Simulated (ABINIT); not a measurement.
## Geometry relaxation, with input and output: Os

System: Os (2 atoms in the cell).
Method: Kohn-Sham DFT of a periodic cell, PBE with D3, JTH PAW PBE v2.0, no spin polarisation (ABINIT 10.8.3).

The structure derives from an entry of the Crystallography Open Database. The input holds or restrains some coordinates.

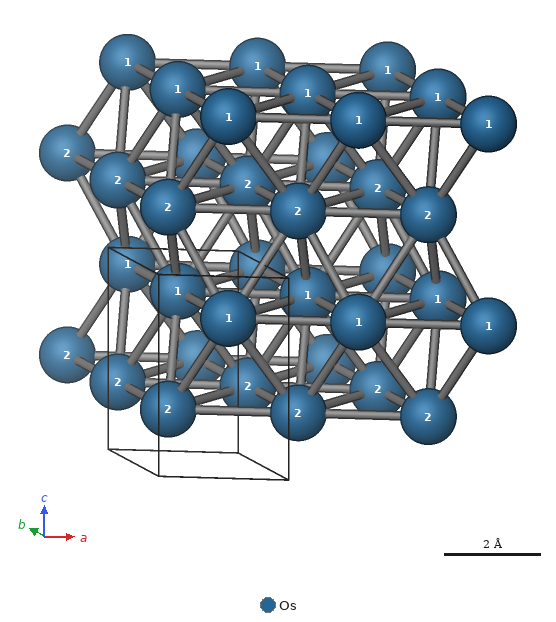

Figure 1. The starting structure (ball-and-stick view of the cell of the calculation, repeated 3 × 3 × 2, seen slightly off an axis; atoms are numbered from 1 in the order of the input). An atom can appear more than once, as a periodic image. Near neighbours in the periodic cell (some may lie outside the picture): Os has 12 Os at 2.68 to 2.73 Å.

Input file:
```python
import json, os
import numpy as np
from ase.constraints import FixSymmetry
from ase.optimize import LBFGS
from ase.filters import FrechetCellFilter
from ase.units import GPa
from ase.calculators.mixing import SumCalculator
from dftd3.ase import DFTD3
from ase.calculators.abinit import Abinit, AbinitProfile
from ase import Atoms

atoms = Atoms(['Os', 'Os'],
              cell=[[2.7341, 0.0, 0.0], [-1.36705, 2.3678000565, 0.0], [0.0, 0.0, 4.3197]],
              scaled_positions=[[0.6666666667, 0.3333333333, 0.75], [0.3333333333, 0.6666666667, 0.25]],
              pbc=True)

profile = AbinitProfile(command='abinit', pp_paths=[os.path.abspath('pseudos')])
params = dict(
    pps='pawxml', xc='PBE',
    chksymtnons=0,
    tolsym=1e-05,
    ecut=408.1708,
    pawecutdg=816.3416,
    pawxcdev=0,
    pawovlp=-1,
    kptopt=1,
    ngkpt=[11, 11, 6],
    nshiftk=1,
    shiftk=[0.0, 0.0, 0.0],
    ixc=11,
    nband=12,
    occopt=3,
    tsmear=0.05,
    nstep=100,
    tolvrs=1e-09,
    prtwf=0,
    prtden=0,
    ecutsm=0.5,
)

atoms.calc = SumCalculator([Abinit(profile=profile, directory='run', **params), DFTD3(method='pbe', damping='d3zero')])
atoms.set_constraint(FixSymmetry(atoms, symprec=1e-4))
opt = LBFGS(FrechetCellFilter(atoms), trajectory='opt.traj')
converged = opt.run(fmax=0.01, steps=30)
print('converged', converged)
print('cell (A)', np.round(atoms.cell[:], 5).tolist())
energy = atoms.get_potential_energy()
forces = atoms.get_forces()
stress = atoms.get_stress()
print(f'energy {energy:.6f} eV')
print('forces (eV/A)')
print(np.round(forces, 5))
print('stress (GPa, Voigt, tension positive)', np.round(stress / GPa, 4))
json.dump(dict(energy=energy, forces=forces.tolist(), stress=stress.tolist(), cell=atoms.cell.tolist(), frac=atoms.get_scaled_positions(wrap=False).tolist()), open('results.json', 'w'))
```

File abinit.in:
```
chksymtnons 0
ecut 408.1708 eV
ecutsm 0.5
ixc 11
kptopt 1
natom 2
nband 12
ngkpt
11 11 6
nshiftk 1
nsppol 1
nstep 100
occopt 3
pawecutdg 816.3416 eV
pawovlp -1
pawxcdev 0
prtden 0
prtwf 0
shiftk
0.0 0.0 0.0
tolsym 1e-05
tolvrs 1e-09
tsmear 0.05 eV
#Definition of the unit cell
acell
1.00000000000000 1.00000000000000 1.00000000000000 Angstrom
rprim
2.73426216846031 0.00000000000000 0.00000000000000
-1.36713108423016 2.36794049849336 -0.00000000000000
0.00000000000000 0.00000000000000 4.32602349776018
chkprim 0 # Allow non-primitive cells
#Definition of the atom types
ntypat 1
znucl 76
#Enumerate different atomic species
typat
 1 1
pseudos "./pseudos/Os.GGA_PBE-JTH.xml"
#Definition of the atoms
xcart
2.58350332757184 1.49158634132758 6.13124971852639
0.00000000025835 2.98317268280432 2.04374990617546
chkexit 1 # abinit.exit file in the running directory terminates after the current SCF
```

Command:
```bash
python run.py
```

Log:
```
Step          Energy          fmax
LBFGS:    0     -858.972845        0.111983
LBFGS:    1     -858.973044        0.042927
LBFGS:    2     -858.973026        0.012189
LBFGS:    3     -858.972953        0.006415
converged True
cell (A) [[2.73426, 0.0, 0.0], [-1.36713, 2.36794, -0.0], [0.0, 0.0, 4.32602]]
energy -858.972953 eV
forces (eV/A)
[[-0. -0. -0.]
 [ 0.  0.  0.]]
stress (GPa, Voigt, tension positive) [ 0.0734  0.0734  0.0122 -0.      0.      0.    ]
```

Trajectory as extended XYZ (Å, eV, eV/Å), 4 frames, from step=0 to step=3:
```
2
Lattice="2.7341 0.0000 0.0000 -1.3671 2.3678 0.0000 0.0000 0.0000 4.3197" Properties=species:S:1:pos:R:3:forces:R:3 step=0 energy=-858.97285
Os    1.3671    0.7893    3.2398    0.0000   0.0000   0.0000
Os    0.0000    1.5785    1.0799    0.0000   0.0000   0.0000
2
Lattice="2.7347 0.0000 0.0000 -1.3673 2.3683 0.0000 0.0000 0.0000 4.3232" Properties=species:S:1:pos:R:3:forces:R:3 step=1 energy=-858.97304
Os    1.3673    0.7894    3.2424    0.0000   0.0000   0.0000
Os    0.0000    1.5789    1.0808    0.0000   0.0000   0.0000
2
Lattice="2.7345 0.0000 0.0000 -1.3673 2.3682 0.0000 0.0000 0.0000 4.3254" Properties=species:S:1:pos:R:3:forces:R:3 step=2 energy=-858.97303
Os    1.3673    0.7894    3.2440    0.0000   0.0000   0.0000
Os    0.0000    1.5788    1.0813    0.0000   0.0000   0.0000
2
Lattice="2.7343 0.0000 0.0000 -1.3671 2.3679 0.0000 0.0000 0.0000 4.3260" Properties=species:S:1:pos:R:3:forces:R:3 step=3 energy=-858.97295
Os    1.3671    0.7893    3.2445    0.0000   0.0000   0.0000
Os    0.0000    1.5786    1.0815    0.0000   0.0000   0.0000
```

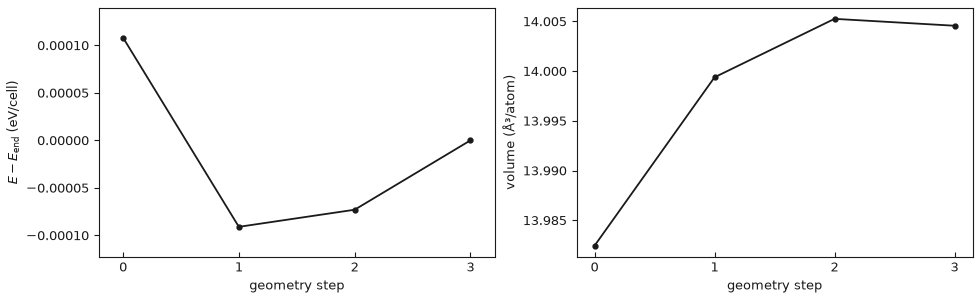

Figure 2. Progress of the restrained relaxation, step by step (steps are counted from 0). No atom moves by more than 0.005 Å relative to the cell. Cell: a = b stay at 2.734 Å, c 4.320 → 4.326 Å (+0.1 %). Volume +0.2 %. The space group stays P6_3/mmc (No. 194). The energy falls by 0.1 meV per cell of the calculation in 3 geometry steps. All forces vanish by symmetry, so only the cell relaxes. (Atoms are counted from 1 in the order of the input.)

Summary:

```csv
quantity,value
outcome,converged under the restraints of the input
space group (tolerance 0.01 Å),P6₃/mmc (194)
electrons treated,16
free energy,−858.9734 eV
dispersion energy,−1.1885 eV
gap on the k-point mesh,none (metallic)
pressure,−0.05 GPa
final volume,28.01 Å³
"largest force (length of the vector) at the end, held atoms and coordinates included",under 0.001 eV/Å
final cell,"a = 2.734 Å, b = 2.734 Å, c = 4.326 Å, α = 90.00°, β = 90.00°, γ = 120.00°"
hardware,"1 thread of Arm Neoverse V2, 24 GiB of memory available, shared host"
wall time,37 s
peak memory,0.11 GiB
```

Spin–orbit coupling is left out, which matters for Os.
